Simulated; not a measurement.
**Si16O31 (charge +1): field-gradient calculation (part 4 of 4)**

Continued. System: Si16O31 (defect cell, 47 atoms in the cell, total charge +1). Method: DFT, PBE, plane waves, PAW, spin-polarised; cutoff 420 eV, 2×2×2 k-mesh, cold smearing of 0.001 eV, collinear spins. The structure derives from an entry of the Crystallography Open Database.

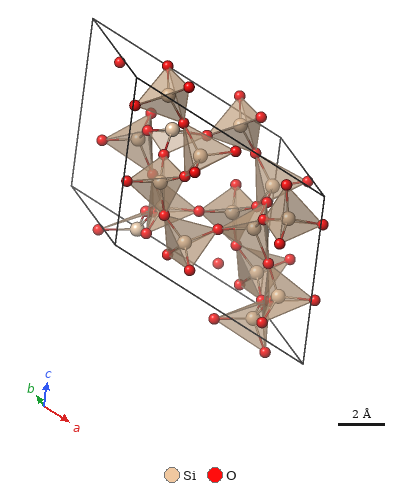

*The structure (polyhedral view of the reduced cell, seen slightly off an axis; polyhedra are completed across the faces of the cell).*

### Output, continued
```
  k-point 7 ↓: bands = ["-18.9882", "-18.8921", "-18.5189", "-18.4309", "-18.2377", "-18.1929", "-18.1445", "-18.0903", "-17.8238", "-17.7795", "-17.6877", "-17.5511", "-17.4489", "-17.2518", "-17.2237", "-17.1873", "-17.0010", "-16.9667", "-16.9300", "-16.7721", "-16.7326", "-16.6807", "-16.6354", "-16.5578", "-16.4960", "-16.4475", "-16.4023", "-16.3942", "-16.3026", "-16.2027", "-16.1573", "-8.9273", "-8.5767", "-7.8448", "-7.7537", "-7.5937", "-7.5346", "-7.5047", "-7.4833", "-6.5516",
      "-6.4095", "-6.3175", "-6.0785", "-6.0464", "-5.7566", "-5.3984", "-5.3737", "-5.3215", "-5.1694", "-5.1370", "-4.9227", "-4.7745", "-4.7701", "-4.6612", "-4.6372", "-4.6094", "-4.5654", "-4.5121", "-4.4609", "-4.4000", "-4.3235", "-4.2925", "-3.2621", "-2.9686", "-2.6710", "-2.5857", "-2.4516", "-2.4053", "-2.3448", "-2.2806", "-2.2413", "-2.1547", "-2.1390", "-2.0613", "-1.9312", "-1.8745", "-1.8340", "-1.8022", "-1.7744", "-1.7128",
      "-1.6986", "-1.6135", "-1.5726", "-1.5636", "-1.4915", "-1.4755", "-1.4291", "-1.3635", "-1.3456", "-1.2906", "-1.2535", "-1.2074", "-1.1885", "-1.1340", "-1.1203", "-1.0355", "-1.0193", "-0.9921", "-0.9454", "-0.9083", "-0.8105", "-0.7804", "-0.5732", "-0.4918", "-0.4566", "-0.4094", "-0.3138", "-0.2527", "-0.1855", "-0.1382", "-0.0779", "-0.0172", "-0.0005", "0.0646", "0.0990", "0.1645", "0.2186", "0.3612", "0.4128", "0.4938",
      "0.5853", "0.6243", "0.7414", "0.7623", "1.3781", "4.8239", "7.1122", "7.1743", "7.3693", "7.4187", "8.7910", "8.8183", "8.9350", "8.9901", "9.1249", "9.1779", "9.4887", "9.5917", "9.6300", "9.6711", "9.7501", "9.7929", "9.8442", "9.9311", "10.0421", "10.0562", "10.1428", "10.1983", "10.2930", "10.3815", "10.4010", "10.4672", "10.5285", "10.6180", "10.7517", "10.7867", "10.8589", "10.8993", "10.9723", "11.0502",
      "11.1198", "11.2246", "11.2395", "11.3059", "11.4483", "11.5055", "11.5480", "11.6217", "11.8107", "11.9508", "11.9769", "12.1175"]
--- Löwdin populations: 47 sites ---
  site symbol       q [e]    m [muB]
     0     Si      2.1606     0.0036
     1     Si      2.1667     0.0000
     2     Si      2.1672    -0.0000
     3     Si      2.4205     0.2786
     4     Si      2.1631    -0.0004
     5     Si      2.1659     0.0001
     6     Si      2.1592     0.0025
     7     Si      2.1675    -0.0000
     8     Si      2.1699     0.0011
     9     Si      2.1752    -0.0000
    10     Si      2.1749     0.0000
    11     Si      2.1658     0.0014
    12     Si      2.1747    -0.0000
    13     Si      2.1712     0.0041
    14     Si      2.4243     0.2605
    15     Si      2.1759    -0.0000
    16      O      6.7883     0.0145
    17      O      6.7993     0.0006
    18      O      6.7989     0.0001
    19      O      6.7483     0.0677
    20      O      6.7984     0.0006
    21      O      6.7966     0.0007
    22      O      6.7444     0.0552
    23      O      6.8004     0.0003
    24      O      6.7971     0.0009
    25      O      6.7846     0.0126
    26      O      6.7389     0.0601
    27      O      6.7952     0.0000
    28      O      6.7367     0.0561
    29      O      6.7965     0.0003
    30      O      6.7954     0.0005
    31      O      6.7939     0.0007
    32      O      6.7989     0.0003
    33      O      6.7927     0.0036
    34      O      6.7942     0.0034
    35      O      6.7963     0.0001
    36      O      6.7963     0.0011
    37      O      6.7976    -0.0000
    38      O      6.7989     0.0002
    39      O      6.8022     0.0009
    40      O      6.7849     0.0184
    41      O      6.7958     0.0007
    42      O      6.7948     0.0013
    43      O      6.7590     0.0518
    44      O      6.7996     0.0003
    45      O      6.7996     0.0004
    46      O      6.7622     0.0401
  spilling = 0.013702 (of n_electrons = 249.000000)
```

### File populations.tsv
```
# site	symbol	l	j	q_up	q_dn
# orbitals = lowdin
# n_electrons = 249.000000
# spilling = 0.013702
0	Si	0_3S	-	0.335106	0.334171
0	Si	1_3P	-	0.746996	0.744346
1	Si	0_3S	-	0.334929	0.334922
1	Si	1_3P	-	0.748406	0.748406
2	Si	0_3S	-	0.334880	0.334882
2	Si	1_3P	-	0.748720	0.748723
3	Si	0_3S	-	0.464729	0.356947
3	Si	1_3P	-	0.884823	0.714033
4	Si	0_3S	-	0.334679	0.334857
4	Si	1_3P	-	0.746667	0.746857
5	Si	0_3S	-	0.334754	0.334725
5	Si	1_3P	-	0.748219	0.748175
6	Si	0_3S	-	0.334557	0.333855
6	Si	1_3P	-	0.746300	0.744537
7	Si	0_3S	-	0.335003	0.335003
7	Si	1_3P	-	0.748755	0.748777
8	Si	0_3S	-	0.339479	0.339252
8	Si	1_3P	-	0.746000	0.745162
9	Si	0_3S	-	0.339887	0.339884
9	Si	1_3P	-	0.747695	0.747730
10	Si	0_3S	-	0.339737	0.339713
10	Si	1_3P	-	0.747750	0.747734
11	Si	0_3S	-	0.339924	0.339730
11	Si	1_3P	-	0.743666	0.742486
12	Si	0_3S	-	0.339948	0.339957
12	Si	1_3P	-	0.747396	0.747413
13	Si	0_3S	-	0.340434	0.339137
13	Si	1_3P	-	0.747232	0.744392
14	Si	0_3S	-	0.462445	0.362168
14	Si	1_3P	-	0.879986	0.719735
15	Si	0_3S	-	0.339942	0.339940
15	Si	1_3P	-	0.747990	0.747999
16	O	0_2S	-	0.797737	0.796915
16	O	1_2P	-	2.603664	2.589939
17	O	0_2S	-	0.797359	0.797342
17	O	1_2P	-	2.602556	2.602008
18	O	0_2S	-	0.797359	0.797359
18	O	1_2P	-	2.602149	2.602069
19	O	0_2S	-	0.802698	0.798361
19	O	1_2P	-	2.605319	2.541912
20	O	0_2S	-	0.797202	0.797242
20	O	1_2P	-	2.602339	2.601666
21	O	0_2S	-	0.797069	0.797096
21	O	1_2P	-	2.601537	2.600855
22	O	0_2S	-	0.802417	0.798757
22	O	1_2P	-	2.597431	2.545842
23	O	0_2S	-	0.797328	0.797324
23	O	1_2P	-	2.603003	2.602715
24	O	0_2S	-	0.796614	0.796556
24	O	1_2P	-	2.602388	2.601533
25	O	0_2S	-	0.797089	0.796501
25	O	1_2P	-	2.601541	2.589483
26	O	0_2S	-	0.803202	0.801212
26	O	1_2P	-	2.596270	2.538197
27	O	0_2S	-	0.796600	0.796600
27	O	1_2P	-	2.601022	2.600991
28	O	0_2S	-	0.802990	0.800418
28	O	1_2P	-	2.593379	2.539871
29	O	0_2S	-	0.796588	0.796582
29	O	1_2P	-	2.601815	2.601489
30	O	0_2S	-	0.796043	0.796100
30	O	1_2P	-	2.601882	2.601337
31	O	0_2S	-	0.796282	0.796329
31	O	1_2P	-	2.601008	2.600266
32	O	0_2S	-	0.792989	0.792980
32	O	1_2P	-	2.606594	2.606322
33	O	0_2S	-	0.793196	0.793170
33	O	1_2P	-	2.604973	2.601354
34	O	0_2S	-	0.793235	0.793207
34	O	1_2P	-	2.605545	2.602210
35	O	0_2S	-	0.792970	0.793004
35	O	1_2P	-	2.605222	2.605066
36	O	0_2S	-	0.792719	0.792753
36	O	1_2P	-	2.605976	2.604859
37	O	0_2S	-	0.792823	0.792871
37	O	1_2P	-	2.605971	2.605958
38	O	0_2S	-	0.792589	0.792648
38	O	1_2P	-	2.606949	2.606735
39	O	0_2S	-	0.793246	0.793188
39	O	1_2P	-	2.608290	2.607437
40	O	0_2S	-	0.793943	0.793107
40	O	1_2P	-	2.607693	2.590128
41	O	0_2S	-	0.793546	0.793563
41	O	1_2P	-	2.604678	2.603975
42	O	0_2S	-	0.793484	0.793488
42	O	1_2P	-	2.604603	2.603274
43	O	0_2S	-	0.796753	0.790243
43	O	1_2P	-	2.608663	2.563323
44	O	0_2S	-	0.793264	0.793264
44	O	1_2P	-	2.606692	2.606396
45	O	0_2S	-	0.793264	0.793262
45	O	1_2P	-	2.606727	2.606303
46	O	0_2S	-	0.795280	0.789689
46	O	1_2P	-	2.605836	2.571375
```

### File rho_z.tsv
```
# z_ang	rho[e/angstrom^3]	rho_spin[e/angstrom^3]
# format = dft-planar-average/11
# lattice	0.000000000	7.220000000	7.300000000
# lattice	7.090000000	0.000000000	7.300000000
# lattice	7.090000000	7.220000000	0.000000000
# sites	47
# site	14	3.367750000	3.415060000	3.416400000
# site	14	10.457750000	10.635060000	10.716400000
# site	14	7.267250000	11.024940000	7.066400000
# site	14	7.267250000	3.804940000	7.066400000
# site	14	10.812250000	7.025060000	7.533600000
# site	14	3.722250000	7.025060000	7.533600000
# site	14	6.912750000	7.414940000	11.183600000
# site	14	6.912750000	7.414940000	3.883600000
# site	14	5.161520000	5.350020000	5.358200000
# site	14	12.251520000	12.570020000	12.658200000
# site	14	5.473480000	9.089980000	9.008200000
# site	14	12.563480000	9.089980000	9.008200000
# site	14	9.018480000	8.960020000	5.591800000
# site	14	9.018480000	8.960020000	12.891800000
# site	14	8.706520000	5.479980000	9.241800000
# site	14	8.706520000	12.699980000	9.241800000
# site	8	4.261090000	4.512500000	4.365400000
# site	8	11.351090000	11.732500000	11.665400000
# site	8	6.373910000	9.927500000	8.015400000
# site	8	6.373910000	2.707500000	8.015400000
# site	8	9.918910000	8.122500000	6.584600000
# site	8	2.828910000	8.122500000	6.584600000
# site	8	7.806090000	6.317500000	10.234600000
# site	8	7.806090000	6.317500000	2.934600000
# site	8	7.749370000	8.050300000	5.029700000
# site	8	7.749370000	8.050300000	12.329700000
# site	8	9.975630000	6.389700000	8.679700000
# site	8	2.885630000	6.389700000	8.679700000
# site	8	6.430630000	4.440300000	5.920300000
# site	8	6.430630000	11.660300000	5.920300000
# site	8	4.204370000	2.779700000	2.270300000
# site	8	11.294370000	9.999700000	9.570300000
# site	8	7.827360000	12.165700000	8.000800000
# site	8	2.807640000	2.274300000	4.350800000
# site	8	9.897640000	9.494300000	11.650800000
# site	8	6.352640000	8.555700000	10.249200000
# site	8	6.352640000	8.555700000	2.949200000
# site	8	4.282360000	5.884300000	6.599200000
# site	8	11.372360000	5.884300000	6.599200000
# site	8	4.892100000	7.797600000	8.241700000
# site	8	11.982100000	7.797600000	8.241700000
# site	8	5.742900000	6.642400000	4.591700000
# site	8	5.742900000	6.642400000	11.891700000
# site	8	2.197900000	4.187600000	2.708300000
# site	8	9.287900000	11.407600000	10.008300000
# site	8	8.437100000	10.252400000	6.358300000
# site	8	8.437100000	3.032400000	6.358300000
0.000000	1.647093e-1	1.538892e-4
0.140543	2.040985e-1	2.157227e-4
0.281087	2.467938e-1	3.128686e-4
0.421630	2.828600e-1	4.517924e-4
0.562173	3.023906e-1	6.206252e-4
0.702716	2.997352e-1	7.986368e-4
0.843260	2.761573e-1	9.434438e-4
0.983803	2.386391e-1	9.836597e-4
1.124346	1.973652e-1	8.750551e-4
1.264889	1.616127e-1	6.535695e-4
1.405433	1.361922e-1	4.115510e-4
1.545976	1.228485e-1	2.398738e-4
1.686519	1.230012e-1	1.896426e-4
1.827063	1.387548e-1	2.789257e-4
1.967606	1.737938e-1	5.270572e-4
2.108149	2.309996e-1	9.658330e-4
2.248692	3.072321e-1	1.636638e-3
2.389236	3.937781e-1	2.558773e-3
2.529779	4.823875e-1	3.644127e-3
2.670322	5.674061e-1	4.687233e-3
2.810865	6.422022e-1	5.495117e-3
2.951409	6.978799e-1	6.001100e-3
3.091952	7.274845e-1	6.271738e-3
3.232495	7.283878e-1	6.451170e-3
3.373039	6.992856e-1	6.642430e-3
3.513582	6.396130e-1	6.753576e-3
3.654125	5.543922e-1	6.517494e-3
3.794668	4.557576e-1	5.783884e-3
3.935212	3.577188e-1	4.721757e-3
4.075755	2.712535e-1	3.632338e-3
4.216298	2.031588e-1	2.686999e-3
4.356841	1.559896e-1	1.920399e-3
4.497385	1.284563e-1	1.329371e-3
4.637928	1.171898e-1	9.037555e-4
4.778471	1.194988e-1	6.315700e-4
4.919015	1.351573e-1	5.077704e-4
5.059558	1.643971e-1	5.237087e-4
5.200101	2.040369e-1	6.515309e-4
5.340644	2.467328e-1	8.359066e-4
5.481188	2.826987e-1	9.804608e-4
5.621731	3.021894e-1	9.804956e-4
5.762274	2.996014e-1	8.216479e-4
5.902817	2.760897e-1	5.966575e-4
6.043361	2.385631e-1	3.965209e-4
6.183904	1.972263e-1	2.493913e-4
6.324447	1.614151e-1	1.521544e-4
6.464991	1.360041e-1	9.312570e-5
6.605534	1.227837e-1	5.705582e-5
6.746077	1.232087e-1	3.515689e-5
6.886620	1.393810e-1	2.432834e-5
7.027164	1.749792e-1	2.282587e-5
7.167707	2.329690e-1	3.098820e-5
7.308250	3.104487e-1	4.953899e-5
7.448793	3.991834e-1	7.787328e-5
7.589337	4.914647e-1	1.172294e-4
7.729880	5.821142e-1	1.696825e-4
7.870423	6.653427e-1	2.164179e-4
8.010966	7.330762e-1	2.109768e-4
8.151510	7.773276e-1	1.473520e-4
8.292053	7.920624e-1	1.074842e-4
8.432596	7.723537e-1	1.544341e-4
8.573140	7.156962e-1	2.285079e-4
8.713683	6.265825e-1	2.398318e-4
8.854226	5.176515e-1	1.881234e-4
8.994769	4.052143e-1	1.249666e-4
9.135313	3.041129e-1	7.800840e-5
9.275856	2.243019e-1	4.954909e-5
9.416399	1.690642e-1	3.791603e-5
9.556942	1.362294e-1	4.136318e-5
9.697486	1.215366e-1	5.625481e-5
9.838029	1.217288e-1	7.951701e-5
9.978572	1.361341e-1	1.113156e-4
```

### Summary

| quantity | value |
| --- | --- |
| outcome | converged |
| electrons treated | 249 |
| free energy | −27813.5479 eV |
| Fermi energy | 0.998 eV |
| gap on the k-point mesh | 0.22 eV |
| net moment of the cell | 1.00 μB |
| integrated absolute moment | 1.04 μB |
| pressure | 4.78 GPa |
| field gradient V_zz (10²¹ V/m²) | Si 3.09, Si 3.20, Si 3.26, Si 5.04, Si 2.95, Si 3.32, Si 3.95, Si 3.13 (the first 8 of 47 sites) |
| largest force (length of the vector) | 4.593 eV/Å |
| hardware | 4 threads of an x86-64 CPU, shared host |
| wall time | 71 s (CPU time 4.5 min) |
| peak memory | 3.6 GiB |

### Notes

Settings noted for this run: scf.occupations.method = "cold", scf.occupations.width = 0.001, accuracy = "medium", scf.mixing.algorithm = "anderson", scf.mixing.beta = 0.2, scf.mixing.ndim = 2. Warnings of the run: no lower state was ruled out.
